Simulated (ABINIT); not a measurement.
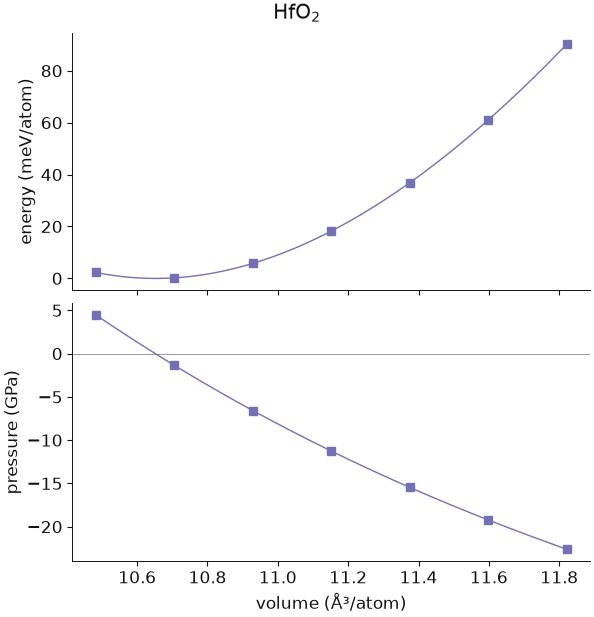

The picture above shows the energy and pressure against volume for HfO₂, space group Fm-3m (No. 225).

Cell as given: a = 3.617 Å, b = 3.617 Å, c = 3.617 Å, α = 60.00°, β = 60.00°, γ = 60.00°; 3 atoms.

How it was computed, with ABINIT 10.8.3: plane-wave DFT, no spin polarisation; energies at scaled volumes of the given cell, shape and fractions fixed, counted from the fit's minimum, third-order Birch-Murnaghan fit. Level: r2SCAN.

| setting | value |
| --- | --- |
| k mesh | 5×5×5 |
| occupations | Fermi–Dirac |
| smearing width | 0.05 eV |
| potentials | PseudoDojo NC SR PBE v0.4.1 standard |
| wave cutoff | 1361 eV |

Tabulate the plotted points.

```
volume (Å³/atom)  energy (meV/atom)  pressure (GPa)
           10.48               2.32            4.46
           10.71               0.23           -1.36
           10.93               5.79           -6.58
           11.15              18.24          -11.26
           11.38              36.87          -15.46
           11.60              61.04          -19.22
           11.82              90.17          -22.60
```

Keep in mind: coarse k mesh; meta gga on model core; meta gga on norm conserving file of another functional; pressures at fixed basis lie under the slope of the energies.

Run time: a run of the r2SCAN equation of state behind this (3 atoms in its input) took 17 min of wall time on 4 MPI ranks of Arm Neoverse N1. The command was `mpirun --bind-to none -np 4 abinit run.abi > log 2>&1`. The host was shared with other jobs.
